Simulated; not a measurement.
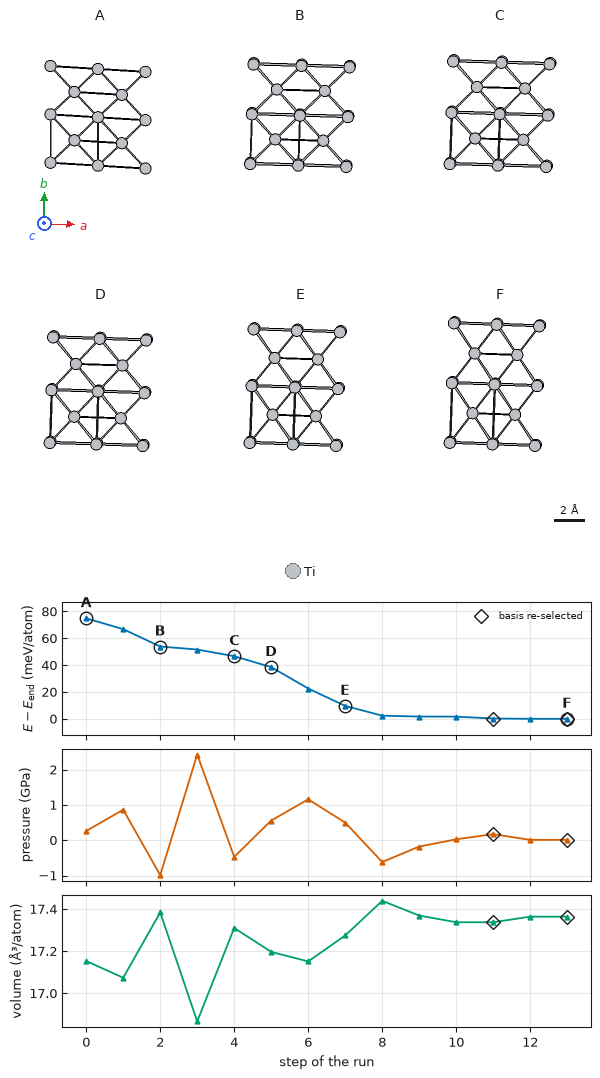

Frames of a relaxation of solid Ti (set up in P-1), marked on the history of the run. A ball-and-stick model of the cell of the calculation, repeated 2 × 2 × 1 with one cell outlined, seen along the c axis.

Case: cell sheared at random, sigma 0.06, atoms nudged by 0.01 Å; relaxed back.

Level of theory: DFT r2SCAN, scalar-relativistic, plane waves, PAW.

Input file:
```yaml
crystal:
  lattice:
    - [0.0980226617, -3.2497304005, -0.0557444538]
    - [-3.305245582, 0.0980226617, -0.0918664785]
    - [-0.0918664785, -0.0557444538, -3.2003932558]
  atoms:
    - { symbol: Ti, position: [0.501460215, 0.4972128937, 0.5015457252] }
    - { symbol: Ti, position: [-0.001460215, 0.0027871063, -0.0015457252] }
basis:
  ecutwfc: 500
kpoints:
  mp_grid: { grid: [10, 10, 10] }
hamiltonian:
  xc: r2scan
scf:
  occupations: { method: gaussian, width: 0.15 }
output:
  forces: true
  stress: true
  eigenvalues: true
relax:
  adjacent_minimum: "off"
  f_tol: 0.01
  max_steps: 80
  cell: { stress_tol: 0.1 }
```

Launched with:
```bash
dft run input.yaml --threads 1 --pin off --max-ram 2560MiB --backend cpu --events-out ev --progress --plain --runs-dir out
```

Describe the path.

Answer. After 11 accepted moves (13 points after the start) the energy has fallen by 74.9 meV per atom. Largest force component: 0.079 eV/Å at the start, 0.00027 eV/Å at the end. The pressure goes from 0.26 to 0.01 GPa. The SCF was repeated twice at an unchanged geometry on a basis and grid sized afresh for the cell, which shifted the energy by 1.4 meV per atom at most. The largest moves relative to the cell, 0.013 Å, are those of Ti1 and Ti2. Ti1 goes along [−1 2 −1]. The volume changes by +1.2 %, with a 3.252 → 2.914 Å (−10.4 %), b 3.308 → 4.089 Å (+23.6 %), c 3.202 → 2.914 Å (−9.0 %), α 86.8° → 90.0°, β 88.1° → 90.1°, γ 93.4° → 90.0°. Among the contacts that change: Ti1–Ti1 3.252 → 2.914 Å, Ti1–Ti1 (another image) 3.202 → 2.914 Å, Ti1–Ti2 2.664 → 2.904 Å, Ti1–Ti2 (another image) 2.685 → 2.904 Å. Within 0.06 Å the space group is C2/m at the start and Fm-3m at the end; at a tighter tolerance it can be lower. Cost: 16 min on 1 thread of AMD EPYC (Zen 3), with other jobs on the host, peak memory 0.8 GiB. Energy changes below include the shifts from bases selected anew. From step 0 to 2: volume +1.3 %, energy −21.0 meV per atom. From step 2 to 4: volume −0.4 %, energy −7.2 meV per atom. From step 4 to 5: volume −0.7 %, energy −8.1 meV per atom. From step 5 to 7: volume +0.5 %, energy −28.9 meV per atom. From step 7 to 13: volume +0.5 %, energy −9.6 meV per atom.

```tsv
step	E − E(0), meV/atom	largest force component, eV/Å	pressure, GPa	volume, Å³/atom	note
0	0.00	0.0789	0.26	17.153	
1	-8.09	0.0108	0.86	17.074	
2	-21.01	0.0189	-0.99	17.384	
3	-23.26	0.0359	2.43	16.866	
4	-28.24	0.0881	-0.47	17.310	
5	-36.36	0.0136	0.56	17.196	
6	-52.30	0.0017	1.16	17.151	
7	-65.26	0.0035	0.50	17.274	
8	-72.55	0.0095	-0.62	17.439	
9	-73.19	0.0004	-0.18	17.369	
10	-73.27	0.0000	0.03	17.337	
11	-74.66	0.0001	0.17	17.337	same geometry, new basis
12	-74.88	0.0003	0.01	17.364	
13	-74.89	0.0003	0.01	17.364	same geometry, new basis
```
